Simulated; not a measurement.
```
CELL_PARAMETERS angstrom
2.46554 0.00000 0.00000
-1.23277 2.13415 0.00000
0.00000 0.00000 33.69797
ATOMIC_POSITIONS crystal
C 0.08331 0.16662 0.25224
C 0.41669 0.83338 0.25224
C 0.58331 0.16662 0.35312
C 0.91669 0.83338 0.35312
C 0.08326 0.16651 0.45409
C 0.41674 0.83349 0.45409
C 0.58321 0.16643 0.55444
C 0.91679 0.83357 0.55444
C 0.08341 0.16682 0.65527
C 0.41659 0.83318 0.65527
C 0.75000 0.50000 0.74769
H 0.75000 0.50000 0.78100
```

Computed without spin polarisation.

Level of theory: DFT PBE+D3(BJ), scalar-relativistic, plane waves, PAW.

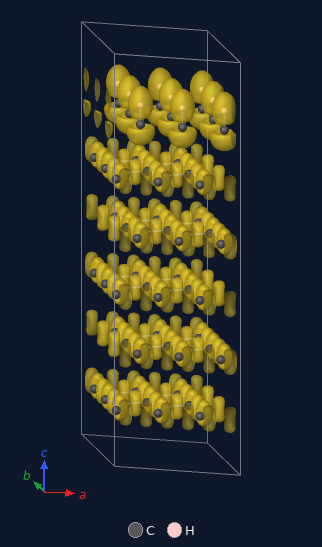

HC$_{11}$ (slab). Isosurface of the electron localisation function at 0.75 (yellow), seen slightly off an axis. Only the valence region is drawn (cores and ρ < 0.01 e/Å³ removed). Sticks mark near contacts.

Core electrons are frozen (PAW), and the valence fields are smoothed inside the atomic spheres.

Q: What do the ELF domains correspond to?

A: The surface consists of 15 regions between bonded C–C atoms, one region around a hydrogen nucleus and one lobe on C, pointing away from the bonds (lone pairs), counted in one cell of 12 atoms. Counts are for one cell; the picture repeats the cell along the surface.

Values along some short contacts:
C–H (1.12 Å): the ELF is about 1 at the midpoint: an ordinary covalent bond to hydrogen. C–C (1.42 Å): the ELF peaks at about 0.95 between the atoms.

Q: Does the calculation give a band gap?

A: It is metallic or semimetallic at this level of theory: no gap opens.

Run time: the PBE+D3(BJ) relaxation behind this (12 atoms in its input) needed 26 min on one thread of Intel Xeon at 2.5 GHz (Skylake/Cascade Lake), with a peak memory of 0.54 GiB. The command was `dft run input.yaml --threads 1 --pin off --max-ram 2560MiB --backend cpu --events-out ev --progress --plain --runs-dir out`. The host was shared, so the time is rough. The program was a development build.
